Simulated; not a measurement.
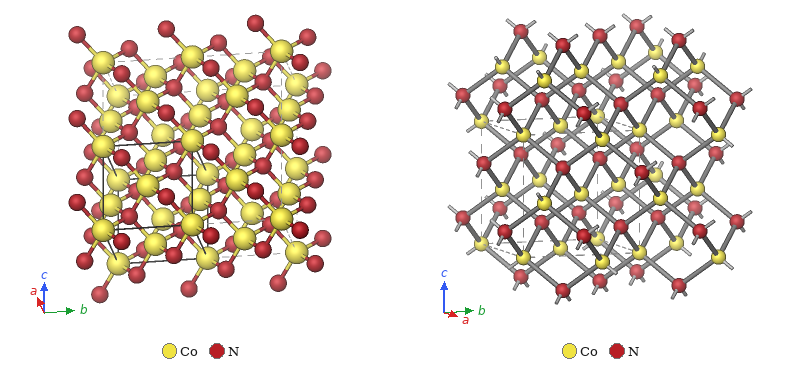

Left: the structure. Right: its underlying net. Nodes are coloured by element. Short stubs are edges that leave the cut-out.

The compound is CoN (space group F-43m, No. 216), taken as the input geometry of an electronic-structure calculation (not necessarily at equilibrium).

Bonds are taken as Co–N below 2.1 Å; no other contact counts. Simplification: prune 0- and 1-connected atoms, fold 2-connected ones into links.

The result is a uninodal 4-connected, three-periodic net: Co and N are 4-connected nodes. It is the dia net, known from diamond, zinc blende and cristobalite. It is a single net, without interpenetration.

```json
{"node": "Co and N", "links": "4", "point symbol": "6⁶", "coordination sequence": "4 12 24 42"}
```

The PBEsol single point behind this (2 atoms in its input) took 8.2 s (wall time) on one thread (processor not recorded). The program was a development build.
